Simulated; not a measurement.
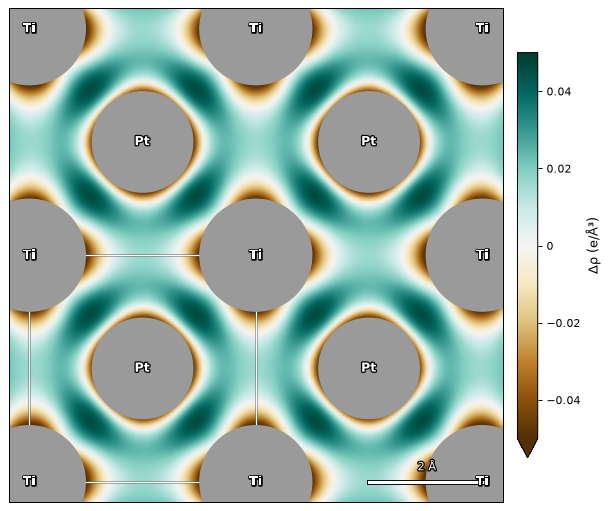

*TiPt₃. Bonding charge density, ρ(crystal) − Σ ρ(neutral atoms): a map on the (100) plane of the conventional cell, with grey discs over the atomic cores. Cores are masked to 1.0 Å (Ti) and 0.9 Å (Pt).*

Space group Pm-3m; the calculation finds a residual pressure of about 10 GPa at this fixed cell.

Theory: DFT PBE, scalar-relativistic, plane waves, PAW.

In a PAW calculation such maps are meaningful between the atoms, not at the nuclei.

```yaml
crystal:
  lattice:
    - [3.89700, 0.00000, 0.00000]
    - [0.00000, 3.89700, 0.00000]
    - [0.00000, 0.00000, 3.89700]
  atoms:
    - { symbol: Ti, position: [0.00000, 0.00000, 0.00000] }
    - { symbol: Pt, position: [0.00000, 0.50000, 0.50000] }
    - { symbol: Pt, position: [0.50000, 0.00000, 0.50000] }
    - { symbol: Pt, position: [0.50000, 0.50000, 0.00000] }
```

### Describe the bonding charge.

Pt–Pt (2.76 Å): Δρ is +0.05 e/Å³ at the midpoint (this contact isn't in the plane drawn). Pt–Ti (2.76 Å): Δρ is +0.04 e/Å³ at the midpoint. Over the whole cell, outside the masked cores, the largest gain, 0.06 e/Å³, lies 1.6 Å from a platinum nucleus and 1.8 Å from a titanium one, and the largest loss lies at the edge of the masked core of Pt. The rearranged charge, half the integral of |Δρ|, is about 0.30 e an atom.

Run time: 40 s on 1 thread of Arm Neoverse N1, with other jobs on the host, peak memory 0.39 GiB.
